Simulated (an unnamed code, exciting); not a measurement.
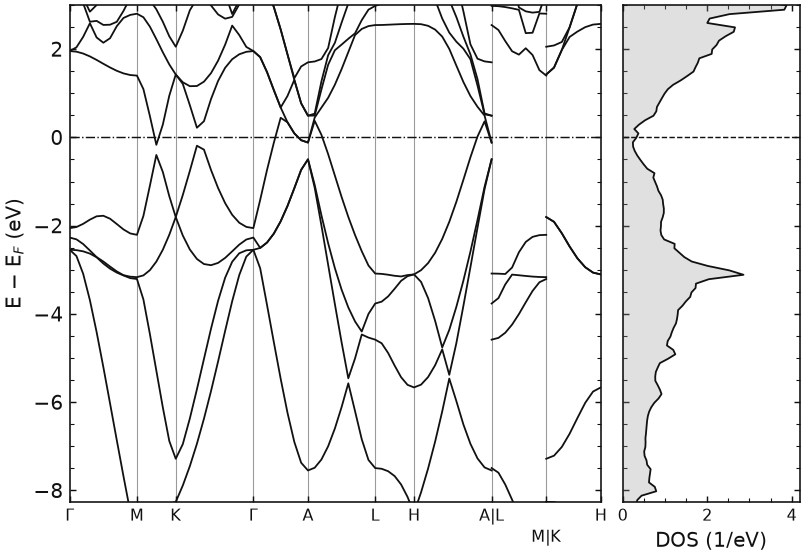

Band structure and density of states. Energies are counted from the Fermi level.

> Which system does the plot belong to?
A. BaTiO₃, space group P4mm (No. 99), 5 atoms in the cell (a = 4.000 Å, c = 4.018 Å (tetragonal axes)); PBEsol+U
B. antifluorite-type Ir₂P, space group Fm-3m, 3 atoms in the primitive cell (cubic a = 5.535 Å); PBE
C. AlB2-type TiB₂, space group P6/mmm, 3 atoms in the cell (a = 3.029 Å, c = 3.228 Å (hexagonal axes)); PBE

C. A metal: bands cross the Fermi level along this path. At K the nearest levels lie 1.80 eV below and 1.43 eV above the Fermi level. A hexagonal (primitive) lattice: the path Γ–M–K–Γ–A–L–H–A|L–M|K–H runs through the special points of its Brillouin zone.

Method: PBE, all-electron LAPW+lo, shipped species files, valence relativity iora*, no spin polarisation, no spin-orbit coupling, 10×10×8 k mesh, Fermi-Dirac smearing of 0.05 eV (exciting sodium).

Bands are joined in order of energy, so crossings between the computed points show as kinks or gaps.
